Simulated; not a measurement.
Start from this file.

```yaml
crystal:
  lattice:
    - [3.90067, 0.00000, 0.00000]
    - [0.00000, 3.97242, 0.00000]
    - [0.00000, 0.00000, 14.05255]
  atoms:
    - { symbol: Ti, position: [0.75000, 0.00000, 0.91957] }
    - { symbol: Ti, position: [0.25000, 0.00000, 0.34841] }
    - { symbol: Ti, position: [0.75000, 0.00000, 0.65159] }
    - { symbol: Ti, position: [0.25000, 0.00000, 0.08043] }
    - { symbol: Al, position: [0.75000, 0.00000, 0.21442] }
    - { symbol: Al, position: [0.25000, 0.00000, 0.78558] }
    - { symbol: Al, position: [0.75000, 0.50000, 0.06612] }
    - { symbol: Al, position: [0.25000, 0.50000, 0.63729] }
    - { symbol: Al, position: [0.75000, 0.50000, 0.36271] }
    - { symbol: Al, position: [0.25000, 0.50000, 0.93388] }
    - { symbol: Al, position: [0.75000, 0.50000, 0.78558] }
    - { symbol: Al, position: [0.25000, 0.50000, 0.21442] }
```

Question: Describe what this structure looks like.

Answer: The solid is TiAl₂. The atoms follow space group Pmma (No. 51); the Bravais lattice is primitive orthorhombic. With Z = 4, the cell contains 4 Ti, 8 Al. Ti takes two kinds of site: 2e with ten Al and two Ti (2.71 to 2.86 Å to Al, 2.99 Å to Ti); 2e with eight Al at 2.71 to 2.79 Å. The coordination, counted out to bonding distance, is Al 8 to 12 (mean 11.0). The contacts within bonding distance build TiAl2 layers parallel to (001).

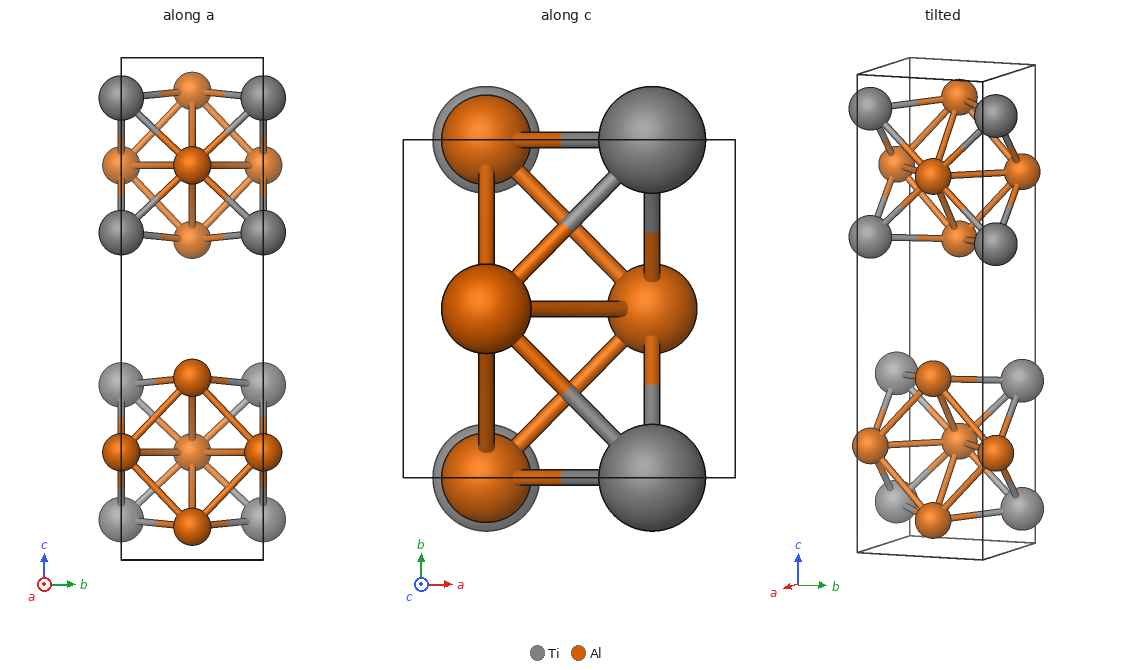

The crystal in a ball-and-stick representation, seen along the a axis, along the c axis and slightly off an axis. The outline marks the conventional unit cell. Colours: titanium grey, aluminium orange.

The initial geometry was a structure as deposited in the Crystallography Open Database. The crystal was then opened or pressed together across a cut. A calculation with the program used it as input.

The PBEsol single point behind this (12 atoms in its input) took 40 s (wall time) on 2 threads of Arm Neoverse V2, with a peak memory of 1.2 GiB. Command: `dft run input.yaml --threads 2 --pin off --max-ram 5120MiB --backend cpu --events-out ev --progress --plain --runs-dir out`. The host was shared, and the program was a development build.
